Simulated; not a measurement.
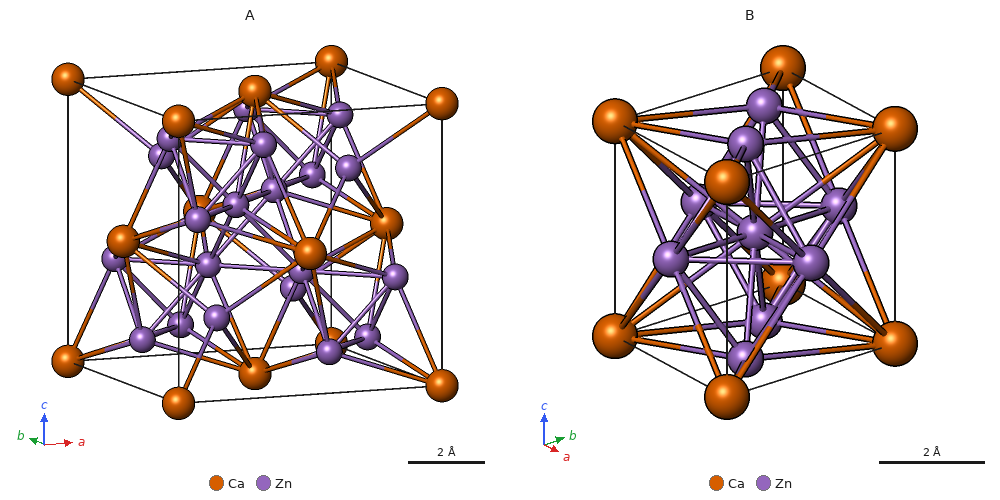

Two structures of CaZn$_{5}$, each relaxed to rest (conventional cells in solid outline, small ones repeated, not to one scale). Method: DFT PBE, scalar-relativistic, plane waves, PAW, without spin polarisation.

**Describe A and B.**

A: 24 atoms a cell on a face-centred cubic lattice, F-43m. B: CaCu₅ type, P6/mmm.

**Which polymorph is favoured?**

B is lower, by 113 meV/atom at this level of theory (energies at zero smearing). Volumes: A 18.1, B 17.8 Å³/atom.

One or both may be structure types tried for this composition rather than known phases.

Run times: of two timed runs behind this (PBE cell relaxation; inputs of 6 atoms), the shorter took 45 s of wall time and the longer 3.1 min, on one thread of Arm Neoverse V1. The hosts were shared, and the program was a development build.
